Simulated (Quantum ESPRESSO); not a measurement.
**Geometry relaxation, with input and output: TiAl (part 2 of 2)**

TiAl (2 atoms in the cell); Kohn-Sham DFT of a periodic cell, PBEsol, GBRV 1.5 PBEsol, no spin polarisation (Quantum ESPRESSO 7.5); cutoff 612.26 eV, 8×8×8 k-mesh, fermi-dirac of 0.05 eV. The structure derives from a Materials Project entry.

Geometry of the input (Å; fractional positions):
```
3.1155  0.0000  0.0000
0.0000  3.1791  0.0000
0.0000  0.0000  3.1791
Ti 0.0000  0.0000  0.0000
Al 0.5000  0.5000  0.5000
```

**The program's output, continued**
```
          k = 0.0000 0.2450 0.3675 (  1095 PWs)   bands (ev):

   -44.9731 -21.4478 -21.3795 -21.2592   5.0798   8.2942  10.1936  11.4196
    12.2926  12.9420  14.5646  16.5662  18.7452

          k = 0.0000 0.2450-0.4900 (  1088 PWs)   bands (ev):

   -44.9709 -21.4728 -21.3765 -21.2569   5.8829   7.3350  10.5425  11.1722
    12.1502  12.9878  14.5498  17.3770  17.7541

          k = 0.0000 0.3675 0.3675 (  1077 PWs)   bands (ev):

   -44.9678 -21.4405 -21.4378 -21.2539   5.8059   8.7202   9.5163  11.1865
    12.4258  12.5781  14.4715  16.2733  17.5702

          k = 0.0000 0.3675-0.4900 (  1080 PWs)   bands (ev):

   -44.9656 -21.4637 -21.4356 -21.2517   6.2514   8.4381   9.7705  10.8288
    12.3452  12.5837  14.4351  16.6301  16.7567

          k = 0.0000-0.4900-0.4900 (  1076 PWs)   bands (ev):

   -44.9634 -21.4599 -21.4599 -21.2495   6.4448   9.4279   9.4279  10.0897
    12.4315  12.4315  14.3944  16.3240  16.5227

          k = 0.1250 0.0000 0.0000 (  1093 PWs)   bands (ev):

   -44.9909 -21.3115 -21.3052 -21.3052   2.4931  10.0406  10.2311  13.0566
    13.0566  13.4198  15.5133  16.5210  16.5210

          k = 0.1250 0.0000 0.1225 (  1081 PWs)   bands (ev):

   -44.9887 -21.3314 -21.3089 -21.3029   2.7379  10.0457  10.2011  12.6566
    12.9116  13.2606  15.5490  16.0900  17.0354

          k = 0.1250 0.0000 0.2450 (  1080 PWs)   bands (ev):

   -44.9833 -21.3939 -21.3029 -21.2972   3.4491   9.2985  10.4711  12.1301
    12.3623  13.2943  14.6531  16.9840  18.1794

          k = 0.1250 0.0000 0.3675 (  1093 PWs)   bands (ev):

   -44.9778 -21.4557 -21.2968 -21.2916   4.5533   7.8313  10.8570  11.7717
    11.9084  13.3821  14.5158  17.8924  19.4828

          k = 0.1250 0.0000-0.4900 (  1098 PWs)   bands (ev):

   -44.9756 -21.4811 -21.2943 -21.2892   5.6041   6.5975  11.1223  11.5288
    11.7433  13.4214  14.6245  18.1517  19.9785

          k = 0.1250 0.1225 0.1225 (  1086 PWs)   bands (ev):

   -44.9865 -21.3303 -21.3274 -21.3063   2.9773  10.0994  10.1680  12.3790
    12.8481  12.8735  16.0070  16.0891  16.5176

          k = 0.1250 0.1225 0.2450 (  1082 PWs)   bands (ev):

   -44.9811 -21.3909 -21.3226 -21.3004   3.6717   9.4286  10.4114  11.9855
    12.1932  12.9790  14.9953  17.0010  17.2935

          k = 0.1250 0.1225 0.3675 (  1085 PWs)   bands (ev):

   -44.9757 -21.4522 -21.3165 -21.2944   4.7423   8.0030  10.7554  11.5625
    12.0398  13.1024  14.6321  17.8655  18.2283

          k = 0.1250 0.1225-0.4900 (  1090 PWs)   bands (ev):

   -44.9734 -21.4775 -21.3140 -21.2919   5.7172   6.8481  11.0428  11.2216
    12.0387  13.1512  14.6417  18.1794  19.1215

          k = 0.1250 0.2450 0.2450 (  1083 PWs)   bands (ev):

   -44.9757 -21.3862 -21.3808 -21.2945   4.3110   9.7479   9.7598  11.7204
    12.1404  12.6209  15.2599  16.1306  17.9238

          k = 0.1250 0.2450 0.3675 (  1086 PWs)   bands (ev):

   -44.9704 -21.4438 -21.3761 -21.2887   5.2670   8.4648  10.1164  11.5261
    12.1940  12.6657  14.7811  16.6602  18.5962

          k = 0.1250 0.2450-0.4900 (  1086 PWs)   bands (ev):

   -44.9682 -21.4686 -21.3731 -21.2862   6.0280   7.5484  10.2902  11.3527
    12.3475  12.6795  14.6295  17.3016  18.1164

          k = 0.1250 0.3675 0.3675 (  1082 PWs)   bands (ev):

   -44.9651 -21.4366 -21.4340 -21.2829   5.9816   8.8745   9.3968  11.2611
    12.4008  12.6239  14.6655  16.1891  17.5903

          k = 0.1250 0.3675-0.4900 (  1074 PWs)   bands (ev):

   -44.9629 -21.4596 -21.4318 -21.2805   6.4266   8.5313   9.5714  10.9873
    12.6032  12.6115  14.5150  16.4196  16.7495

          k = 0.1250-0.4900-0.4900 (  1076 PWs)   bands (ev):

   -44.9607 -21.4559 -21.4559 -21.2782   6.6403   9.2432   9.2432  10.4558
    12.7100  12.7100  14.4055  16.1038  16.3074

          k = 0.2500 0.0000 0.0000 (  1089 PWs)   bands (ev):

   -44.9840 -21.3868 -21.2982 -21.2982   3.2504   9.3127  10.5447  12.3579
    12.3579  13.5016  14.5992  17.7817  17.7817

          k = 0.2500 0.0000 0.1225 (  1088 PWs)   bands (ev):

   -44.9818 -21.3838 -21.3237 -21.2959   3.4785   9.4483  10.4251  12.0370
    12.3958  13.2359  14.8423  16.7288  18.1964

          k = 0.2500 0.0000 0.2450 (  1086 PWs)   bands (ev):

   -44.9764 -21.3859 -21.3755 -21.2904   4.1351   9.6304   9.8548  11.7401
    12.3875  12.8332  14.8558  16.1334  19.1156

          k = 0.2500 0.0000 0.3675 (  1088 PWs)   bands (ev):

   -44.9711 -21.4455 -21.3690 -21.2848   5.1228   8.3323  10.3296  11.5298
    12.1000  12.8273  14.5722  16.7537  18.9077

          k = 0.2500 0.0000-0.4900 (  1086 PWs)   bands (ev):

   -44.9689 -21.4704 -21.3660 -21.2825   5.9296   7.3723  10.6905  11.2594
    11.9557  12.8736  14.5669  17.5269  18.0234

          k = 0.2500 0.1225 0.1225 (  1080 PWs)   bands (ev):

   -44.9796 -21.3809 -21.3223 -21.3201   3.7014   9.5729  10.3767  11.9948
    12.1432  12.9058  15.1544  17.0190  17.0658

          k = 0.2500 0.1225 0.2450 (  1086 PWs)   bands (ev):

   -44.9743 -21.3829 -21.3726 -21.3152   4.3415   9.7586   9.8826  11.7916
    12.0143  12.5468  15.2886  16.2611  17.7133

          k = 0.2500 0.1225 0.3675 (  1087 PWs)   bands (ev):

   -44.9689 -21.4422 -21.3662 -21.3092   5.2991   8.4907  10.2112  11.5834
    12.0873  12.5940  14.7773  16.8120  18.4115

          k = 0.2500 0.1225-0.4900 (  1088 PWs)   bands (ev):

   -44.9667 -21.4669 -21.3633 -21.3067   6.0627   7.5752  10.3607  11.4192
    12.2453  12.6052  14.6375  17.4049  18.3568

          k = 0.2500 0.2450 0.2450 (  1078 PWs)   bands (ev):

   -44.9690 -21.3785 -21.3725 -21.3653   4.9301   9.7753   9.8556  11.3994
    12.1163  12.1622  16.1536  16.1719  16.5042

          k = 0.2500 0.2450 0.3675 (  1083 PWs)   bands (ev):

   -44.9637 -21.4341 -21.3684 -21.3588   5.7919   8.8440   9.7849  11.8176
    11.9042  12.5069  15.1620  16.4235  17.2194

          k = 0.2500 0.2450-0.4900 (  1076 PWs)   bands (ev):

   -44.9615 -21.4584 -21.3655 -21.3559   6.4313   8.0879   9.7513  11.8516
    12.1396  12.7527  14.7269  16.3315  18.2181

          k = 0.2500 0.3675 0.3675 (  1075 PWs)   bands (ev):

   -44.9585 -21.4272 -21.4248 -21.3526   6.4748   9.0737   9.1242  11.6472
    12.4804  12.7502  15.1872  15.4591  16.9992

          k = 0.2500 0.3675-0.4900 (  1070 PWs)   bands (ev):

   -44.9563 -21.4499 -21.4226 -21.3498   6.9175   8.6335   9.1635  11.6399
    12.7251  13.1936  14.6861  15.1749  16.9661

          k = 0.2500-0.4900-0.4900 (  1056 PWs)   bands (ev):

   -44.9541 -21.4463 -21.4463 -21.3471   7.1968   8.8682   8.8682  11.4951
    13.3797  13.3797  14.4326  14.7351  16.1883

          k = 0.3750 0.0000 0.0000 (  1088 PWs)   bands (ev):

   -44.9771 -21.4612 -21.2913 -21.2913   4.4378   7.8019  10.9088  11.8527
    11.8527  13.5857  14.6655  18.5597  19.3050

          k = 0.3750 0.0000 0.1225 (  1089 PWs)   bands (ev):

   -44.9749 -21.4577 -21.3162 -21.2890   4.6331   7.9662  10.8380  11.6424
    11.9218  13.3331  14.7075  17.7235  19.3557

          k = 0.3750 0.0000 0.2450 (  1083 PWs)   bands (ev):

   -44.9696 -21.4491 -21.3759 -21.2835   5.1740   8.4138  10.2504  11.5160
    12.0955  12.8213  14.6909  16.6390  18.8277

          k = 0.3750 0.0000 0.3675 (  1088 PWs)   bands (ev):

   -44.9643 -21.4409 -21.4348 -21.2780   5.9035   8.7916   9.6223  11.2957
    12.2495  12.4324  14.5322  16.3965  17.7084

          k = 0.3750 0.0000-0.4900 (  1078 PWs)   bands (ev):

   -44.9621 -21.4596 -21.4369 -21.2758   6.3494   8.5179   9.8532  10.9479
    12.1902  12.4175  14.4885  16.8288  16.8491

          k = 0.3750 0.1225 0.1225 (  1089 PWs)   bands (ev):

   -44.9727 -21.4542 -21.3148 -21.3127   4.8232   8.1315  10.7286  11.5649
    11.9605  13.0368  14.8051  17.8904  18.0649

          k = 0.3750 0.1225 0.2450 (  1089 PWs)   bands (ev):

   -44.9674 -21.4458 -21.3731 -21.3079   5.3511   8.5712  10.1343  11.5819
    12.0817  12.5782  14.9017  16.7002  18.4394

          k = 0.3750 0.1225 0.3675 (  1082 PWs)   bands (ev):

   -44.9622 -21.4376 -21.4317 -21.3020   6.0681   8.9293   9.4775  11.3097
    12.3046  12.5250  14.7137  16.2549  17.6881

          k = 0.3750 0.1225-0.4900 (  1082 PWs)   bands (ev):

   -44.9600 -21.4563 -21.4337 -21.2996   6.5128   8.5977   9.6256  11.0600
    12.4887  12.5124  14.5543  16.4178  16.9488

          k = 0.3750 0.2450 0.2450 (  1093 PWs)   bands (ev):

   -44.9622 -21.4377 -21.3684 -21.3642   5.8454   8.9143   9.7437  11.7658
    11.9236  12.5066  15.2753  16.3679  17.1882

          k = 0.3750 0.2450 0.3675 (  1078 PWs)   bands (ev):

   -44.9570 -21.4298 -21.4240 -21.3595   6.5283   9.0818   9.1659  11.6134
    12.4976  12.7268  15.2249  15.4209  17.0391

          k = 0.3750 0.2450-0.4900 (  1076 PWs)   bands (ev):

   -44.9548 -21.4482 -21.4261 -21.3567   6.9691   8.6648   9.1823  11.6358
    12.7306  13.1432  14.7051  15.1124  17.1008

          k = 0.3750 0.3675 0.3675 (  1072 PWs)   bands (ev):

   -44.9518 -21.4223 -21.4170 -21.4155   7.1636   8.8710   8.8922  12.4678
    12.8913  12.9100  14.2633  15.9267  16.0053

          k = 0.3750 0.3675-0.4900 (  1070 PWs)   bands (ev):

   -44.9497 -21.4401 -21.4187 -21.4132   7.5831   8.6015   8.7800  12.8035
    12.9771  13.6774  13.8706  14.8161  16.5682

          k = 0.3750-0.4900-0.4900 (  1072 PWs)   bands (ev):

   -44.9476 -21.4367 -21.4367 -21.4152   7.9696   8.5533   8.5533  13.0131
    13.1170  14.1574  14.1574  14.4599  15.7282

          k =-0.5000 0.0000 0.0000 (  1092 PWs)   bands (ev):

   -44.9742 -21.4918 -21.2883 -21.2883   5.6815   6.3741  11.0800  11.6732
    11.6732  13.6212  14.8678  18.1848  20.8788

          k =-0.5000 0.0000 0.1225 (  1092 PWs)   bands (ev):

   -44.9720 -21.4881 -21.3130 -21.2861   5.7827   6.6354  11.1601  11.3486
    11.7485  13.3782  14.8358  18.0939  19.6195

          k =-0.5000 0.0000 0.2450 (  1094 PWs)   bands (ev):

   -44.9668 -21.4790 -21.3723 -21.2807   6.0578   7.3786  10.6174  11.2507
    11.9414  12.8757  14.7119  17.4745  17.8308

          k =-0.5000 0.0000 0.3675 (  1088 PWs)   bands (ev):

   -44.9615 -21.4698 -21.4310 -21.2752   6.4000   8.4793   9.9015  10.9022
    12.1530  12.4534  14.5332  16.8012  16.8146

          k =-0.5000 0.0000-0.4900 (  1080 PWs)   bands (ev):

   -44.9593 -21.4660 -21.4551 -21.2730   6.5756   9.4742   9.5890  10.1438
    12.2474  12.2953  14.4777  16.5380  16.5623

          k =-0.5000 0.1225 0.1225 (  1104 PWs)   bands (ev):

   -44.9698 -21.4844 -21.3117 -21.3096   5.8919   6.8843  10.9734  11.2672
    11.9500  13.0916  14.8456  18.2017  19.0721

          k =-0.5000 0.1225 0.2450 (  1090 PWs)   bands (ev):

   -44.9646 -21.4754 -21.3695 -21.3048   6.1898   7.5806  10.2977  11.4151
    12.2305  12.5921  14.7989  17.3497  18.1532

          k =-0.5000 0.1225 0.3675 (  1078 PWs)   bands (ev):

   -44.9594 -21.4664 -21.4279 -21.2990   6.5645   8.5606   9.6484  11.0328
    12.4812  12.5199  14.6211  16.4037  16.8822

          k =-0.5000 0.1225-0.4900 (  1068 PWs)   bands (ev):

   -44.9572 -21.4627 -21.4519 -21.2966   6.7605   9.2728   9.3559  10.4911
    12.5887  12.6013  14.4869  16.0642  16.5002

          k =-0.5000 0.2450 0.2450 (  1092 PWs)   bands (ev):

   -44.9594 -21.4668 -21.3649 -21.3608   6.5529   8.0925   9.7155  11.8695
    12.0931  12.7395  14.8968  16.2788  18.2685

          k =-0.5000 0.2450 0.3675 (  1076 PWs)   bands (ev):

   -44.9542 -21.4583 -21.4203 -21.3561   7.0232   8.6404   9.1755  11.6254
    12.6949  13.1773  14.8164  15.0920  16.9925

          k =-0.5000 0.2450-0.4900 (  1072 PWs)   bands (ev):

   -44.9521 -21.4547 -21.4440 -21.3533   7.2853   8.8774   8.9147  11.4811
    13.3183  13.3595  14.5092  14.6341  16.3134

          k =-0.5000 0.3675 0.3675 (  1092 PWs)   bands (ev):

   -44.9491 -21.4500 -21.4137 -21.4117   7.6349   8.5953   8.7709  12.7546
    12.9527  13.6682  13.8972  14.9529  16.4716

          k =-0.5000 0.3675-0.4900 (  1072 PWs)   bands (ev):

   -44.9470 -21.4466 -21.4360 -21.4096   8.0076   8.5545   8.5638  12.9435
    13.0704  14.1359  14.2115  14.5317  15.7403

          k =-0.5000-0.4900-0.4900 (  1072 PWs)   bands (ev):

   -44.9448 -21.4433 -21.4327 -21.4327   8.4343   8.4346   8.4346  12.3290
    14.4712  14.5693  14.5727  14.5727  14.6576

     the Fermi energy is    11.6063 ev

!    total energy              =    -125.84996726 Ry
     estimated scf accuracy    <          1.0E-10 Ry
     smearing contrib. (-TS)   =      -0.00170628 Ry
     internal energy E=F+TS    =    -125.84826098 Ry

     The total energy is F=E-TS. E is the sum of the following terms:
     one-electron contribution =     -52.57116905 Ry
     hartree contribution      =      31.37023281 Ry
     xc contribution           =     -22.22864441 Ry
     ewald contribution        =     -82.41868032 Ry

     convergence has been achieved in  11 iterations

     negative rho (up, down):  5.694E-04 0.000E+00

     Forces acting on atoms (cartesian axes, Ry/au):

     atom    1 type  1   force =     0.00000000    0.00000000    0.00000000
     atom    2 type  2   force =     0.00000000    0.00000000    0.00000000

     Total force =     0.000000     Total SCF correction =     0.000000

     Computing stress (Cartesian axis) and pressure

     negative rho (up, down):  5.694E-04 0.000E+00
          total   stress  (Ry/bohr**3)                   (kbar)     P=       -1.81
  -0.00004996   0.00000000   0.00000000           -7.35        0.00        0.00
   0.00000000   0.00000657   0.00000000            0.00        0.97        0.00
   0.00000000   0.00000000   0.00000657            0.00        0.00        0.97

     BFGS Geometry Optimization
     Energy error            =      0.0E+00 Ry
     Gradient error          =      0.0E+00 Ry/Bohr

     bfgs converged in   1 scf cycles and   0 bfgs steps
     (criteria: energy <  1.0E-05 Ry, force <  4.0E-04 Ry/Bohr)

     End of BFGS Geometry Optimization

     Final energy             =    -125.8499672602 Ry
Begin final coordinates

ATOMIC_POSITIONS (angstrom)
Ti               0.0000000000        0.0000000000        0.0000000000
Al               1.5577413600        1.5895320000        1.5895320000
End final coordinates

=------------------------------------------------------------------------------=
   JOB DONE.
=------------------------------------------------------------------------------=
```

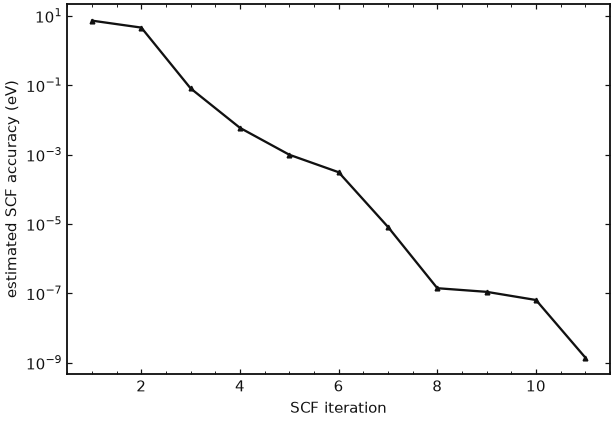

Figure 1. Convergence of the self-consistent field: estimated SCF accuracy against the iteration. The field takes 11 iterations in all.

**Summary**

| quantity | value |
| --- | --- |
| outcome | converged |
| space group (tolerance 0.01 Å) | P4/mmm (123) |
| electrons treated | 15 |
| free energy | −1712.2760 eV |
| Fermi energy | 11.606 eV |
| gap on the k-point mesh | none (metallic) |
| pressure | −0.18 GPa |
| final volume | 31.49 Å³ |
| largest force (length of the vector) | under 0.001 eV/Å |
| wall time | 7.1 s (CPU time 14 s) |
| peak memory | 0.2 GiB |

**Remarks**

Notes on the run: negative rho.

Hardware: 2 MPI ranks of Intel Xeon Platinum 8488C (Sapphire Rapids). The host was shared with other jobs.
